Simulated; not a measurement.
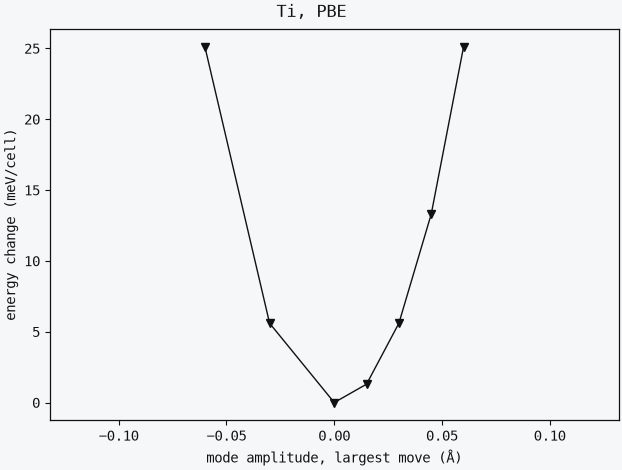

The picture above shows the energy change against mode amplitude for Ti, space group P6_3/mmc (No. 194).

The given structure:
```
CELL_PARAMETERS angstrom
2.93846 0.00000 0.00000
-1.46923 2.54478 0.00000
0.00000 0.00000 4.65063
ATOMIC_POSITIONS crystal
Ti 0.33333 0.66667 0.25000
Ti 0.66667 0.33333 0.75000
```

Displacement pattern for amplitude 1 (x, y, z for each atom, in the order of the cell):
```tsv
atom	x	y	z
Ti1	0.00	0.00	-1.00
Ti2	0.00	0.00	1.00
```

Calculation: a normal mode of the cell frozen into a crystal at growing amplitude, by plane-wave density functional theory with PAW datasets, free energies less that of the undisturbed cell; scalar-relativistic. Level: PBE, no spin polarisation.

```csv
setting,value
wave cutoff,420 eV
k mesh,24×24×14
occupations,Gaussian
smearing width,0.15 eV
k shift,"(0, 0, 0) (mesh steps)"
start,relaxed
```

The points at mode amplitude −0.09, −0.03, 0.06 and 0.12 follow from computed ones by symmetry.

The points at mode amplitude −0.120 Å, −0.090 Å, 0.075 Å, 0.090 Å, 0.105 Å and 0.120 Å are left out of the plot. What values does the calculation give there?

```
mode amplitude, largest move (Å)  energy change (meV/cell)
                          -0.120                     123.8
                          -0.090                      63.1
                           0.075                      41.5
                           0.090                      63.1
                           0.105                      90.3
                           0.120                     123.8
```

Run times: 9 of the runs behind this (PBE single point; inputs of 2 atoms) took 7.5 to 17 s of wall time each (median 7.8 s), on 1 to 2 threads of Arm Neoverse V1 or Arm Neoverse V2. Launch command of the longest: `dft run input.yaml --threads 1 --pin off --max-ram 2560MiB --backend cpu --events-out ev --progress --plain --runs-dir out`. The hosts were shared, and the program was a development build.
